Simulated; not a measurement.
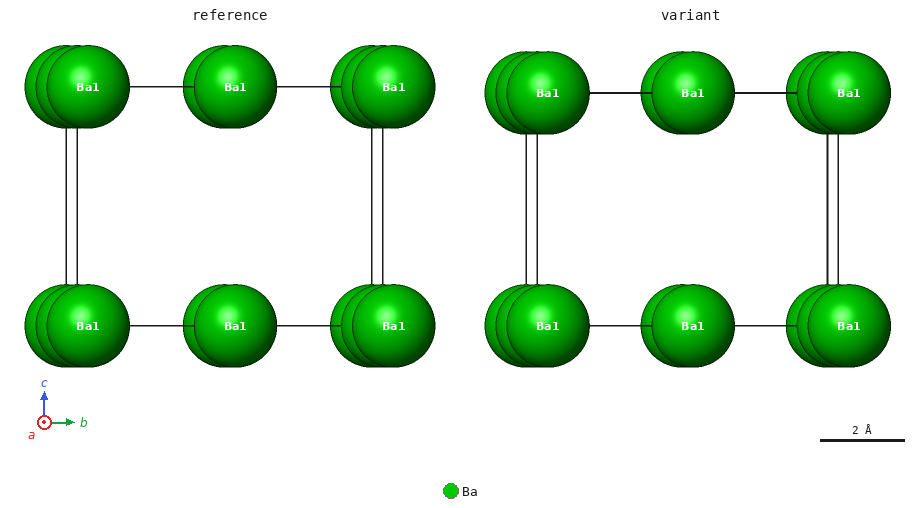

Left: a symmetric starting cell of Ba. Right: the same structure after one change, at the same scale. The picture is a spheres-only view of the conventional cell (2 times the calculation's cell), repeated 2 × 1 × 1 with one cell outlined, seen from a free direction. Lengths and directions refer to the drawn axes.

All numbers below come from DFT PBE, scalar-relativistic, plane waves, PAW. Settings: plane-wave cutoff 420 eV; k-point mesh 12 × 12 × 8; occupations gaussian; smearing width 0.1 eV; no spin polarisation.

> Which change leads from the left to the right?

The cell is strained by −0.7 % along a, −1.4 % along b, −2.6 % along c (volume −4.6 %), the atoms keeping their fractional coordinates. No relaxation follows. The starting cell wasn't computed here and needn't be at equilibrium, so pressure and forces aren't due to the change alone.

> What does the change do?

The pressure is 0.6 GPa (not all of it need come from the change, since the unchanged cell can be under pressure at this level too). The principal stresses (compression positive) are 2.9 GPa along a, 1.5 GPa along b, −2.4 GPa along c. All forces vanish by symmetry. Near-neighbour distances before and after: Ba–Ba 4.141 → 4.089 Å, Ba–Ba 3.910 → 3.882 Å. The space group stays Cmmm (No. 65).

The PBE single point behind this took 5.6 s (wall time) on one thread (processor not recorded). Launch command: `dft run input.yaml --threads 1 --pin off --max-ram 1331MiB --backend cpu --events-out ev --progress --plain --runs-dir out`. The program was a development build.
